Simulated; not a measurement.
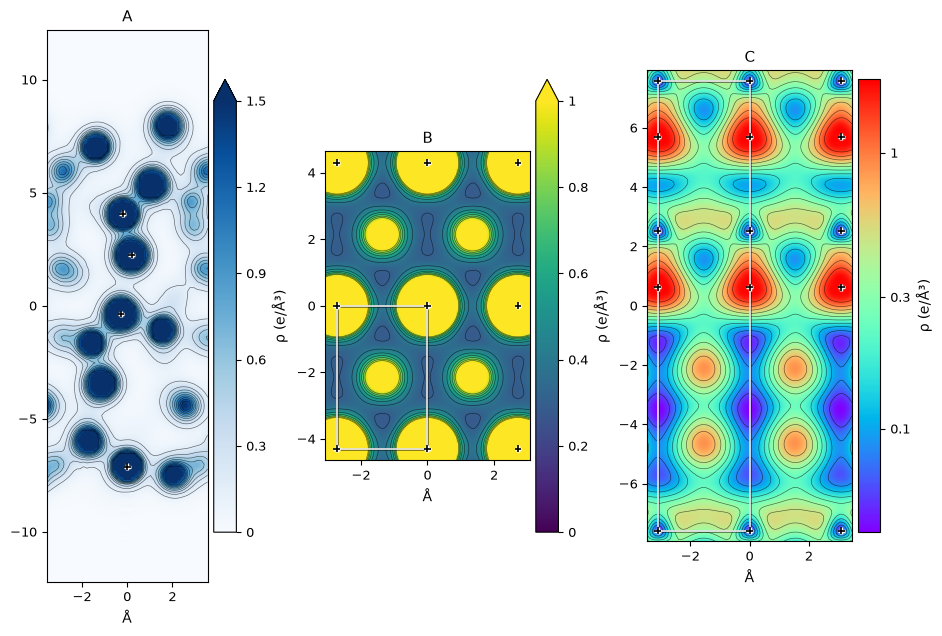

The valence charge density (pseudo) of 3 systems, each on a plane through atoms (crosses mark nuclei in the plane).

These are results of an electronic-structure code, DFT PBE, scalar-relativistic, plane waves, PAW, not measurements.

System 1: SiC, the (100) plane of the conventional cell. Space group P6₃mc.

```yaml
crystal:
  lattice:
    - [3.09500, 0.00000, 0.00000]
    - [-1.54750, 2.68035, 0.00000]
    - [0.00000, 0.00000, 15.18644]
  atoms:
    - { symbol: Si, position: [0.00000, 0.00000, 0.12504] }
    - { symbol: Si, position: [0.00000, 0.00000, 0.62504] }
    - { symbol: Si, position: [0.33333, 0.66667, 0.29182] }
    - { symbol: Si, position: [0.66667, 0.33333, 0.79182] }
    - { symbol: Si, position: [0.33333, 0.66667, 0.95831] }
    - { symbol: Si, position: [0.66667, 0.33333, 0.45831] }
    - { symbol: C, position: [0.00000, 0.00000, 0.99969] }
    - { symbol: C, position: [0.00000, 0.00000, 0.49969] }
    - { symbol: C, position: [0.33333, 0.66667, 0.16683] }
    - { symbol: C, position: [0.66667, 0.33333, 0.66683] }
    - { symbol: C, position: [0.33333, 0.66667, 0.83332] }
    - { symbol: C, position: [0.66667, 0.33333, 0.33332] }
```

System 2: Ga2O3 (slab), the (11̄0) plane of the calculation cell, a cut from vacuum to vacuum. 

```yaml
crystal:
  lattice:
    - [3.08351, 0.00000, 0.00000]
    - [-1.54176, 6.22744, 0.00000]
    - [0.00000, 0.00000, 30.88363]
  atoms:
    - { symbol: O, position: [0.93929, 0.87857, 0.24052] }
    - { symbol: Ga, position: [0.20638, 0.41275, 0.27194] }
    - { symbol: O, position: [0.64012, 0.28023, 0.25671] }
    - { symbol: Ga, position: [0.46878, 0.93755, 0.26972] }
    - { symbol: O, position: [0.32530, 0.65060, 0.30554] }
    - { symbol: O, position: [0.99960, 0.99920, 0.32576] }
    - { symbol: Ga, position: [0.85130, 0.70260, 0.35018] }
    - { symbol: O, position: [0.68839, 0.37677, 0.35614] }
    - { symbol: Ga, position: [0.10624, 0.21248, 0.36844] }
    - { symbol: O, position: [0.37450, 0.74900, 0.38825] }
    - { symbol: O, position: [0.07360, 0.14720, 0.42730] }
    - { symbol: Ga, position: [0.33573, 0.67146, 0.44611] }
    - { symbol: O, position: [0.75551, 0.51103, 0.45505] }
    - { symbol: Ga, position: [0.59953, 0.19906, 0.46527] }
    - { symbol: O, position: [0.44618, 0.89236, 0.48821] }
    - { symbol: O, position: [0.11271, 0.22543, 0.51178] }
    - { symbol: Ga, position: [0.95936, 0.91873, 0.53473] }
    - { symbol: O, position: [0.80338, 0.60676, 0.54495] }
    - { symbol: Ga, position: [0.22316, 0.44632, 0.55389] }
    - { symbol: O, position: [0.48529, 0.97058, 0.57270] }
    - { symbol: O, position: [0.18439, 0.36878, 0.61175] }
    - { symbol: Ga, position: [0.45265, 0.90530, 0.63156] }
    - { symbol: O, position: [0.87051, 0.74101, 0.64386] }
    - { symbol: Ga, position: [0.70759, 0.41519, 0.64982] }
    - { symbol: O, position: [0.55929, 0.11858, 0.67424] }
    - { symbol: O, position: [0.23359, 0.46719, 0.69446] }
    - { symbol: Ga, position: [0.09011, 0.18023, 0.73028] }
    - { symbol: O, position: [0.91877, 0.83755, 0.74329] }
    - { symbol: Ga, position: [0.35251, 0.70503, 0.72806] }
    - { symbol: O, position: [0.61960, 0.23922, 0.75948] }
```

System 3: Ru, the (100) plane of the conventional cell. Space group P6₃/mmc; computed without spin polarisation.

```cif
data_structure
_symmetry_space_group_name_H-M 'P 1'
_symmetry_Int_Tables_number 1
_cell_length_a 2.7200
_cell_length_b 2.7200
_cell_length_c 4.2968
_cell_angle_alpha 90.000
_cell_angle_beta 90.000
_cell_angle_gamma 120.000
_cell_volume 27.53
loop_
_atom_site_label
_atom_site_type_symbol
_atom_site_fract_x
_atom_site_fract_y
_atom_site_fract_z
_atom_site_occupancy
Ru1 Ru 0.33333 0.66667 0.25000 1
Ru2 Ru 0.66667 0.33333 0.75000 1
```

Q: Which map belongs to which system?

A: Panel A is system 2, Ga2O3: the plane holds Ga and O. Ga–O (1.86 Å): the density is about 0.81 e/Å³ at the midpoint. Panel B is system 3, Ru: the plane holds Ru. Ru–Ru (2.72 Å): ρ is about 0.38 e/Å³ halfway. Panel C is system 1, SiC: the plane holds Si and C. Si–C (1.90 Å): ρ is about 0.87 e/Å³ halfway.

Wall-clock times: PBE cell relaxation (2 runs, 2 to 12 atoms), 26 to 32 s each on 1 to 4 threads; PBE relaxation (30 atoms), 20 min on 4 threads. They ran on Arm Neoverse V1 or Arm Neoverse V2. Launch command of the longest: `dft run input.yaml --threads 4 --pin off --max-ram 10240MiB --backend cpu --events-out ev --progress --plain --runs-dir out`. The times give a sense of scale, and aren't a controlled comparison. The hosts were shared, and the program was a development build.
